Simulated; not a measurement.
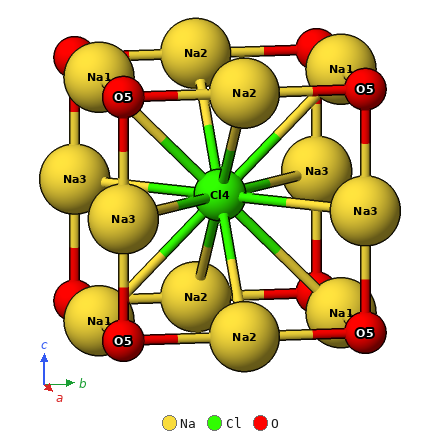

The system is Na3ClO (Pm-3m, No. 221; 5 atoms in the cell); the picture shows the reference structure. The cell is strained homogeneously, by one strain along x and y and another along z, with fractional coordinates fixed (x, y and z along the cube axes). Coordinates scanned: (1) strain along x and y; (2) strain along z. Grid: 5 × 5 points. Points are written as (first, second). All energies are given in meV/atom relative to the lowest grid point. The reference cell is the one listed in the database, not relaxed at this level. Theory: DFT PBEsol, scalar-relativistic, plane waves, PAW. Settings: cutoff 420 eV, k-mesh 6×6×6, gaussian smearing 0.05 eV, no spin polarisation.

Its coordinates:

```xyz
5
Lattice="4.4960 0.0000 0.0000 0.0000 4.4960 0.0000 0.0000 0.0000 4.4960" Properties=species:S:1:pos:R:3 pbc="T T T"
Na    2.2480    0.0000    0.0000
Na    0.0000    2.2480    0.0000
Na    0.0000    0.0000    2.2480
Cl    2.2480    2.2480    2.2480
O     0.0000    0.0000    0.0000
```

Range: strain along x and y from −5.0 to 5.0 %; strain along z from −5.0 to 5.0 %.

Predict the map.

The lowest grid point is at (0.0 %, 0.0 %). No other kind of well shows on this grid. The highest grid point, (5.0 %, 5.0 %), lies 43.9 meV/atom above the lowest. Round the minimum the valley is somewhat tilted: raising strain along x and y shifts the best value of strain along z downwards (coupling k₁₂/√(k₁₁k₂₂) about 0.3). The gap on the k-mesh is 2.1 eV at the lowest point and runs from 1.7 to 2.5 eV over the map.

```
strain along z ↓, strain along x and y →  −5.0  −2.5   0.0   2.5   5.0
                                     5.0  26.6  11.2  11.2  23.0  43.9
                                     2.5  23.1   5.6   3.6  13.7  33.0
                                     0.0  23.7   4.0   0.0   8.2  25.9
                                    −2.5  29.8   7.6   1.5   7.7  23.7
                                    −5.0  42.8  18.1   9.6  13.8  27.9
```

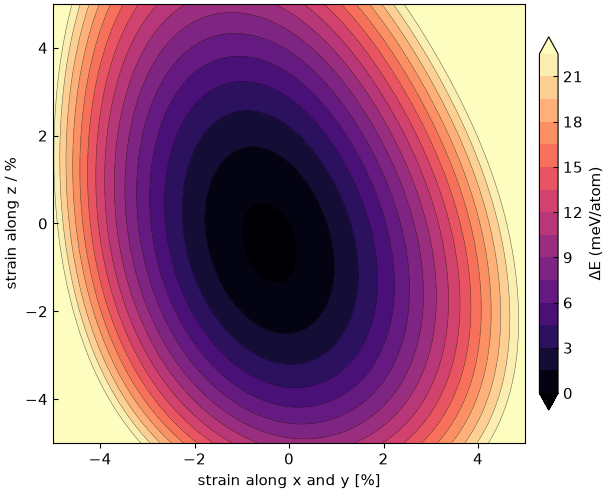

Drawn: filled contours, one colour for all values above the top of the scale. Between grid points the surface is interpolated.
